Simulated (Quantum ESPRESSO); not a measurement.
WS$_{2}$: band-structure run (part 1 of 2)

WS$_{2}$ (P-6m2, 3 atoms in the cell), computed with Kohn-Sham DFT of a periodic cell, LDA, PseudoDojo 0.4.1 SR LDA standard, no spin polarisation (Quantum ESPRESSO 7.5).

The structure derives from a Materials Project entry.

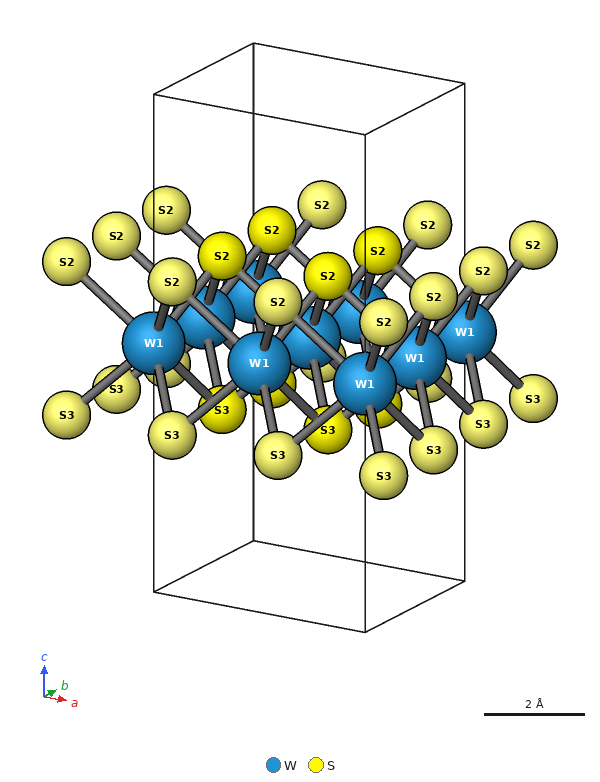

Figure 1. The input geometry (ball-and-stick view of the 2 × 2 repeat of the cell, with the vacuum cut short, seen slightly off an axis; neighbours outside the cell are drawn fainter; atoms are numbered from 1 in the order of the input). Near neighbours in the crystal (not all of them lie inside the picture): W has 6 S at 2.41 Å; S has 3 W at 2.41 Å.

Key numbers

| quantity | value |
| --- | --- |
| outcome | converged |
| space group (tolerance 0.01 Å) | P-6m2 (187) |
| electrons treated | 26 |
| free energy | −2670.4725 eV |
| Fermi energy | 0.987 eV |
| gap on the k-point mesh | 1.98 eV |
| gap on the band path | 1.77 eV |
| pressure | −2.19 GPa |
| largest force (length of the vector) | 0.435 eV/Å |
| hardware | 1 thread of Arm Neoverse V2, 24 GiB of memory available, shared host |
| wall time | 3.9 min |
| peak memory | 0.25 GiB |

Notes on the run: negative rho. Spin–orbit coupling is left out, which matters for W.

Input
```
&CONTROL
  calculation = 'scf'
  prefix = 'pwscf'
  outdir = './tmp'
  pseudo_dir = './pseudo'
  tprnfor = .true.
  tstress = .true.
  disk_io = 'low'
/
&SYSTEM
  ibrav = 0
  nat = 3
  ntyp = 2
  ecutwfc = 70
  nbnd = 20
  occupations = 'smearing'
  smearing = 'fd'
  degauss = 0.00367493
/
&ELECTRONS
  conv_thr = 6d-10
  electron_maxstep = 120
  mixing_beta = 0.5
/
ATOMIC_SPECIES
W    183.8400 W.upf
S     32.0600 S.upf
CELL_PARAMETERS angstrom
   3.1835163552    0.0000000000    0.0000000000
  -1.5917581776    2.7570060369    0.0000000000
   0.0000000000    0.0000000000   16.9505778900
ATOMIC_POSITIONS angstrom
W      0.0000000000    0.0000000000    0.0000000000
S     -0.0000000002    1.8380040247    1.5594618107
S     -0.0000000002    1.8380040247   15.3911160793
K_POINTS automatic
10 10 2 0 0 0
```

File pp_density.in
```
&INPUTPP
  prefix = 'pwscf'
  outdir = './tmp'
  filplot = 'density.dat'
  plot_num = 0
/
&PLOT
  nfile = 1
  filepp(1) = 'density.dat'
  iflag = 3
  output_format = 6
  fileout = 'density.cube'
/
```

File pp_potential.in
```
&INPUTPP
  prefix = 'pwscf'
  outdir = './tmp'
  filplot = 'potential.dat'
  plot_num = 11
/
&PLOT
  nfile = 1
  filepp(1) = 'potential.dat'
  iflag = 3
  output_format = 6
  fileout = 'potential.cube'
/
```

File pp_elf.in
```
&INPUTPP
  prefix = 'pwscf'
  outdir = './tmp'
  filplot = 'elf.dat'
  plot_num = 8
/
&PLOT
  nfile = 1
  filepp(1) = 'elf.dat'
  iflag = 3
  output_format = 6
  fileout = 'elf.cube'
/
```

File bands.in
```
&CONTROL
  calculation = 'bands'
  prefix = 'pwscf'
  outdir = './tmp'
  pseudo_dir = './pseudo'
  disk_io = 'low'
  verbosity = 'high'
/
&SYSTEM
  ibrav = 0
  nat = 3
  ntyp = 2
  ecutwfc = 70
  nbnd = 20
  occupations = 'smearing'
  smearing = 'fd'
  degauss = 0.00367493
/
&ELECTRONS
  conv_thr = 1d-08
  electron_maxstep = 120
  mixing_beta = 0.5
  diago_full_acc = .true.
/
ATOMIC_SPECIES
W    183.8400 W.upf
S     32.0600 S.upf
CELL_PARAMETERS angstrom
   3.1835163552    0.0000000000    0.0000000000
  -1.5917581776    2.7570060369    0.0000000000
   0.0000000000    0.0000000000   16.9505778900
ATOMIC_POSITIONS angstrom
W      0.0000000000    0.0000000000    0.0000000000
S     -0.0000000002    1.8380040247    1.5594618107
S     -0.0000000002    1.8380040247   15.3911160793
K_POINTS crystal
60
 0.0000000000  0.0000000000  0.0000000000 1
 0.0555555556  0.0000000000  0.0000000000 1
 0.1111111111  0.0000000000  0.0000000000 1
 0.1666666667  0.0000000000  0.0000000000 1
 0.2222222222  0.0000000000  0.0000000000 1
 0.2777777778  0.0000000000  0.0000000000 1
 0.3333333333  0.0000000000  0.0000000000 1
 0.3888888889  0.0000000000  0.0000000000 1
 0.4444444444  0.0000000000  0.0000000000 1
 0.5000000000  0.0000000000  0.0000000000 1
 0.4666666667  0.0666666667  0.0000000000 1
 0.4333333333  0.1333333333  0.0000000000 1
 0.4000000000  0.2000000000  0.0000000000 1
 0.3666666667  0.2666666667  0.0000000000 1
 0.3333333333  0.3333333333  0.0000000000 1
 0.3030303030  0.3030303030  0.0000000000 1
 0.2727272727  0.2727272727  0.0000000000 1
 0.2424242424  0.2424242424  0.0000000000 1
 0.2121212121  0.2121212121  0.0000000000 1
 0.1818181818  0.1818181818  0.0000000000 1
 0.1515151515  0.1515151515  0.0000000000 1
 0.1212121212  0.1212121212  0.0000000000 1
 0.0909090909  0.0909090909  0.0000000000 1
 0.0606060606  0.0606060606  0.0000000000 1
 0.0303030303  0.0303030303  0.0000000000 1
 0.0000000000  0.0000000000  0.0000000000 1
 0.0000000000  0.0000000000  0.5000000000 1
 0.0500000000  0.0000000000  0.5000000000 1
 0.1000000000  0.0000000000  0.5000000000 1
 0.1500000000  0.0000000000  0.5000000000 1
 0.2000000000  0.0000000000  0.5000000000 1
 0.2500000000  0.0000000000  0.5000000000 1
 0.3000000000  0.0000000000  0.5000000000 1
 0.3500000000  0.0000000000  0.5000000000 1
 0.4000000000  0.0000000000  0.5000000000 1
 0.4500000000  0.0000000000  0.5000000000 1
 0.5000000000  0.0000000000  0.5000000000 1
 0.4722222222  0.0555555556  0.5000000000 1
 0.4444444444  0.1111111111  0.5000000000 1
 0.4166666667  0.1666666667  0.5000000000 1
 0.3888888889  0.2222222222  0.5000000000 1
 0.3611111111  0.2777777778  0.5000000000 1
 0.3333333333  0.3333333333  0.5000000000 1
 0.3076923077  0.3076923077  0.5000000000 1
 0.2820512821  0.2820512821  0.5000000000 1
 0.2564102564  0.2564102564  0.5000000000 1
 0.2307692308  0.2307692308  0.5000000000 1
 0.2051282051  0.2051282051  0.5000000000 1
 0.1794871795  0.1794871795  0.5000000000 1
 0.1538461538  0.1538461538  0.5000000000 1
 0.1282051282  0.1282051282  0.5000000000 1
 0.1025641026  0.1025641026  0.5000000000 1
 0.0769230769  0.0769230769  0.5000000000 1
 0.0512820513  0.0512820513  0.5000000000 1
 0.0256410256  0.0256410256  0.5000000000 1
 0.0000000000  0.0000000000  0.5000000000 1
 0.5000000000  0.0000000000  0.5000000000 1
 0.5000000000  0.0000000000  0.0000000000 1
 0.3333333333  0.3333333333  0.0000000000 1
 0.3333333333  0.3333333333  0.5000000000 1
```

Launch command:
```bash
OMP_NUM_THREADS=1 pw.x -in pw.in > pw.out
OMP_NUM_THREADS=1 pp.x -in pp_density.in > pp_density.out
OMP_NUM_THREADS=1 pp.x -in pp_potential.in > pp_potential.out
OMP_NUM_THREADS=1 pp.x -in pp_elf.in > pp_elf.out
OMP_NUM_THREADS=1 pw.x -in bands.in > bands.out
```

Output
```
This program is part of the open-source Quantum ESPRESSO suite
     for quantum simulation of materials; please cite
         "P. Giannozzi et al., J. Phys.:Condens. Matter 21 395502 (2009);
         "P. Giannozzi et al., J. Phys.:Condens. Matter 29 465901 (2017);
         "P. Giannozzi et al., J. Chem. Phys. 152 154105 (2020);
          URL
     in publications or presentations arising from this work. More details at

     Message from routine setup:
     using ibrav=0 with symmetry is DISCOURAGED, use correct ibrav instead

     G-vector sticks info
     --------------------
     sticks:   dense  smooth     PW     G-vecs:    dense   smooth      PW
     Sum         691     691    199                79173    79173   12481

     Using Slab Decomposition

     bravais-lattice index     =            0
     lattice parameter (alat)  =       6.0160  a.u.
     unit-cell volume          =    1003.9820 (a.u.)^3
     number of atoms/cell      =            3
     number of atomic types    =            2
     number of electrons       =        26.00
     number of Kohn-Sham states=           20
     kinetic-energy cutoff     =      70.0000  Ry
     charge density cutoff     =     280.0000  Ry
     scf convergence threshold =      6.0E-10
     mixing beta               =       0.5000
     number of iterations used =            8  plain     mixing
     Exchange-correlation= SLA  PW   NOGX NOGC
                           (   1   4   0   0   0   0   0)

     celldm(1)=   6.015974  celldm(2)=   0.000000  celldm(3)=   0.000000
     celldm(4)=   0.000000  celldm(5)=   0.000000  celldm(6)=   0.000000

     crystal axes: (cart. coord. in units of alat)
               a(1) = (   1.000000   0.000000   0.000000 )
               a(2) = (  -0.500000   0.866025   0.000000 )
               a(3) = (   0.000000   0.000000   5.324483 )

     reciprocal axes: (cart. coord. in units 2 pi/alat)
               b(1) = (  1.000000  0.577350 -0.000000 )
               b(2) = (  0.000000  1.154701  0.000000 )
               b(3) = (  0.000000 -0.000000  0.187812 )

     PseudoPot. # 1 for W  read from file:
     W.upf
     Pseudo is Norm-conserving + core correction, Zval = 14.0
     Generated using ONCVPSP code by D. R. Hamann
     Using radial grid of 1380 points,  8 beta functions with:
                l(1) =   0
                l(2) =   0
                l(3) =   1
                l(4) =   1
                l(5) =   2
                l(6) =   2
                l(7) =   3
                l(8) =   3

     PseudoPot. # 2 for S  read from file:
     S.upf
     Pseudo is Norm-conserving + core correction, Zval =  6.0
     Generated using ONCVPSP code by D. R. Hamann
     Using radial grid of 1132 points,  6 beta functions with:
                l(1) =   0
                l(2) =   0
                l(3) =   1
                l(4) =   1
                l(5) =   2
                l(6) =   2

     atomic species   valence    mass     pseudopotential
     W                14.00   183.84000     W ( 1.00)
     S                 6.00    32.06000     S ( 1.00)

     12 Sym. Ops. (no inversion) found

   Cartesian axes

     site n.     atom                  positions (alat units)
         1        W      tau(   1) = (   0.0000000   0.0000000   0.0000000  )
         2        S      tau(   2) = (  -0.0000000   0.5773503   0.4898551  )
         3        S      tau(   3) = (  -0.0000000   0.5773503   4.8346276  )

     number of k points=    28  Fermi-Dirac smearing, width (Ry)=  0.0037
                       cart. coord. in units 2pi/alat
        k(    1) = (   0.0000000   0.0000000   0.0000000), wk =   0.0100000
        k(    2) = (   0.0000000   0.0000000  -0.0939058), wk =   0.0100000
        k(    3) = (   0.0000000   0.1154701   0.0000000), wk =   0.0600000
        k(    4) = (   0.0000000   0.1154701  -0.0939058), wk =   0.0600000
        k(    5) = (   0.0000000   0.2309401   0.0000000), wk =   0.0600000
        k(    6) = (   0.0000000   0.2309401  -0.0939058), wk =   0.0600000
        k(    7) = (   0.0000000   0.3464102   0.0000000), wk =   0.0600000
        k(    8) = (   0.0000000   0.3464102  -0.0939058), wk =   0.0600000
        k(    9) = (   0.0000000   0.4618802   0.0000000), wk =   0.0600000
        k(   10) = (   0.0000000   0.4618802  -0.0939058), wk =   0.0600000
        k(   11) = (   0.0000000  -0.5773503   0.0000000), wk =   0.0300000
        k(   12) = (   0.0000000  -0.5773503  -0.0939058), wk =   0.0300000
        k(   13) = (   0.1000000   0.1732051   0.0000000), wk =   0.0600000
        k(   14) = (   0.1000000   0.1732051  -0.0939058), wk =   0.0600000
        k(   15) = (   0.1000000   0.2886751   0.0000000), wk =   0.1200000
        k(   16) = (   0.1000000   0.2886751  -0.0939058), wk =   0.1200000
        k(   17) = (   0.1000000   0.4041452   0.0000000), wk =   0.1200000
        k(   18) = (   0.1000000   0.4041452  -0.0939058), wk =   0.1200000
        k(   19) = (   0.1000000   0.5196152   0.0000000), wk =   0.1200000
        k(   20) = (   0.1000000   0.5196152  -0.0939058), wk =   0.1200000
        k(   21) = (   0.2000000   0.3464102   0.0000000), wk =   0.0600000
        k(   22) = (   0.2000000   0.3464102  -0.0939058), wk =   0.0600000
        k(   23) = (   0.2000000   0.4618802   0.0000000), wk =   0.1200000
        k(   24) = (   0.2000000   0.4618802  -0.0939058), wk =   0.1200000
        k(   25) = (   0.2000000   0.5773503   0.0000000), wk =   0.0600000
        k(   26) = (   0.2000000   0.5773503  -0.0939058), wk =   0.0600000
        k(   27) = (   0.3000000   0.5196152   0.0000000), wk =   0.0600000
        k(   28) = (   0.3000000   0.5196152  -0.0939058), wk =   0.0600000

     Dense  grid:    79173 G-vectors     FFT dimensions: (  36,  36, 180)

     Initial potential from superposition of free atoms

     starting charge      25.9995, renormalised to      26.0000

     negative rho (up, down):  1.448E-05 0.000E+00
     Starting wfcs are   18 randomized atomic wfcs +    2 random wfcs

     Self-consistent Calculation

     iteration #  1     ecut=    70.00 Ry     beta= 0.50
     Davidson diagonalization with overlap
     ethr =  1.00E-02,  avg # of iterations =  6.4

     Threshold (ethr) on eigenvalues was too large:
     Diagonalizing with lowered threshold

     Davidson diagonalization with overlap
     ethr =  3.03E-04,  avg # of iterations =  4.1

     negative rho (up, down):  5.674E-06 0.000E+00

     total energy              =    -196.26049348 Ry
     estimated scf accuracy    <       0.08880191 Ry

     iteration #  2     ecut=    70.00 Ry     beta= 0.50
     Davidson diagonalization with overlap
     ethr =  3.42E-04,  avg # of iterations =  3.2

     negative rho (up, down):  2.420E-06 0.000E+00

     total energy              =    -196.27258715 Ry
     estimated scf accuracy    <       0.01219587 Ry

     iteration #  3     ecut=    70.00 Ry     beta= 0.50
     Davidson diagonalization with overlap
     ethr =  4.69E-05,  avg # of iterations =  5.9

     negative rho (up, down):  1.396E-06 0.000E+00

     total energy              =    -196.27328618 Ry
     estimated scf accuracy    <       0.01864332 Ry

     iteration #  4     ecut=    70.00 Ry     beta= 0.50
     Davidson diagonalization with overlap
     ethr =  4.69E-05,  avg # of iterations =  2.1

     negative rho (up, down):  7.269E-08 0.000E+00

     total energy              =    -196.27603908 Ry
     estimated scf accuracy    <       0.00071198 Ry

     iteration #  5     ecut=    70.00 Ry     beta= 0.50
     Davidson diagonalization with overlap
     ethr =  2.74E-06,  avg # of iterations =  5.0

     total energy              =    -196.27609664 Ry
     estimated scf accuracy    <       0.00003510 Ry

     iteration #  6     ecut=    70.00 Ry     beta= 0.50
     Davidson diagonalization with overlap
     ethr =  1.35E-07,  avg # of iterations =  3.4

     total energy              =    -196.27610697 Ry
     estimated scf accuracy    <       0.00000154 Ry

     iteration #  7     ecut=    70.00 Ry     beta= 0.50
     Davidson diagonalization with overlap
     ethr =  5.93E-09,  avg # of iterations =  3.9

     total energy              =    -196.27610747 Ry
     estimated scf accuracy    <       0.00000024 Ry

     iteration #  8     ecut=    70.00 Ry     beta= 0.50
     Davidson diagonalization with overlap
     ethr =  9.22E-10,  avg # of iterations =  2.2

     total energy              =    -196.27610753 Ry
     estimated scf accuracy    <       0.00000001 Ry

     iteration #  9     ecut=    70.00 Ry     beta= 0.50
     Davidson diagonalization with overlap
     ethr =  4.53E-11,  avg # of iterations =  3.2

     End of self-consistent calculation

          k = 0.0000 0.0000 0.0000 (  9817 PWs)   bands (ev):

   -73.9505 -38.1851 -38.0249 -38.0249 -14.6677 -12.9809  -6.2844  -2.8506
    -2.8506  -2.0124  -1.6030  -1.6030   0.0277   2.9216   2.9216   3.1212
     3.1212   5.0241   5.7394   5.7395

          k = 0.0000 0.0000-0.0939 (  9794 PWs)   bands (ev):

   -73.9505 -38.1851 -38.0249 -38.0249 -14.6677 -12.9809  -6.2844  -2.8506
    -2.8506  -2.0124  -1.6030  -1.6030   0.0277   2.9216   2.9216   3.1212
     3.1212   5.0433   5.5547   5.9172

          k = 0.0000 0.1155 0.0000 (  9852 PWs)   bands (ev):

   -73.9489 -38.1792 -38.0576 -38.0325 -14.5025 -12.9220  -6.0892  -3.2610
    -2.6881  -2.5829  -1.8533  -1.3096  -0.0633   2.7358   2.7850   2.9739
     3.2225   5.5187   5.9327   6.1874

          k = 0.0000 0.1155-0.0939 (  9848 PWs)   bands (ev):
```
